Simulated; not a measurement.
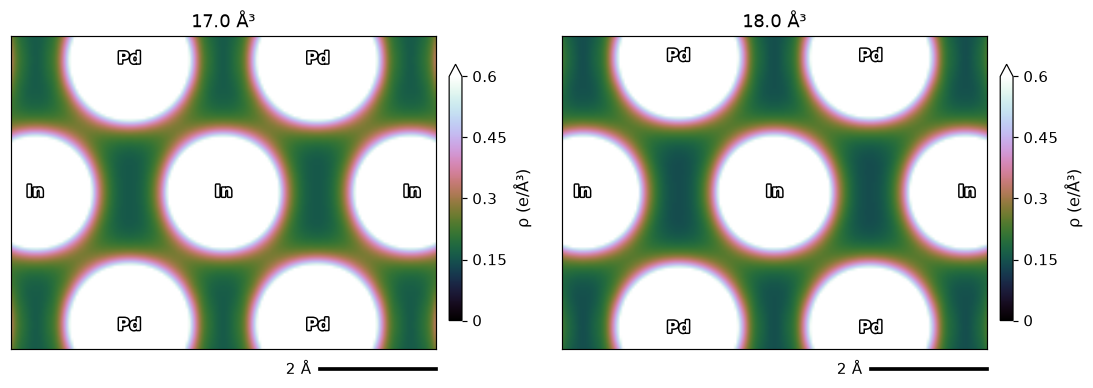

InPd. The valence pseudo-density of cells scaled evenly to different volumes (given per atom above each panel), on the (101̄) plane of each (indices in the axes of the cell below), at one length scale and on one colour scale.

A structure from a database of computed crystals, not necessarily the ambient phase; computed without spin polarisation.

The calculation used an electronic-structure code, DFT, LDA, PAW with the program's default frozen-core files, scalar-relativistic.

In a PAW calculation such maps are meaningful between the atoms, not at the nuclei.

The largest cell:

```yaml
crystal:
  lattice:
    - [3.30428, 0.00000, 0.00000]
    - [0.00000, 3.30428, 0.00000]
    - [0.00000, 0.00000, 3.30428]
  atoms:
    - { symbol: In, position: [0.00000, 0.00000, 0.00000] }
    - { symbol: Pd, position: [0.50000, 0.50000, 0.50000] }
```

| volume (Å³/atom) | In–Pd contact in the plane (Å) | ρ at its midpoint (e/Å³) | pressure (GPa) | 
| --- | --- | --- | --- |
| 16.99 | 2.805 | 0.272 | −3.2 | 
| 17.51 | 2.834 | ? | ? | 
| 18.04 | 2.862 | 0.247 | −9.7 | 

Question: Estimate the missing row, and compare with the calculation.

Answer: Over the known rows ln ρ falls by 1.69 per Å of In–Pd distance (the line through the two), which gives 0.259 e/Å³ at 2.834 Å; the calculation gives 0.259 e/Å³. For the pressure, a straight line in volume between the neighbouring rows gives −6.4 GPa; the calculation gives −6.9, lower because pressure rises ever faster on compression.

Timing: 3 timed runs behind this (inputs of 2 atoms) took 7.5 to 23 s of wall time each, on one thread of Intel Xeon Platinum 8259CL (Skylake/Cascade Lake). Launch command: `dft run input.yaml --threads 1 --pin off --max-ram 2048MiB --backend cpu --events-out ev --progress --plain --runs-dir out`. The hosts were shared, so the times are rough. The program was a development build.
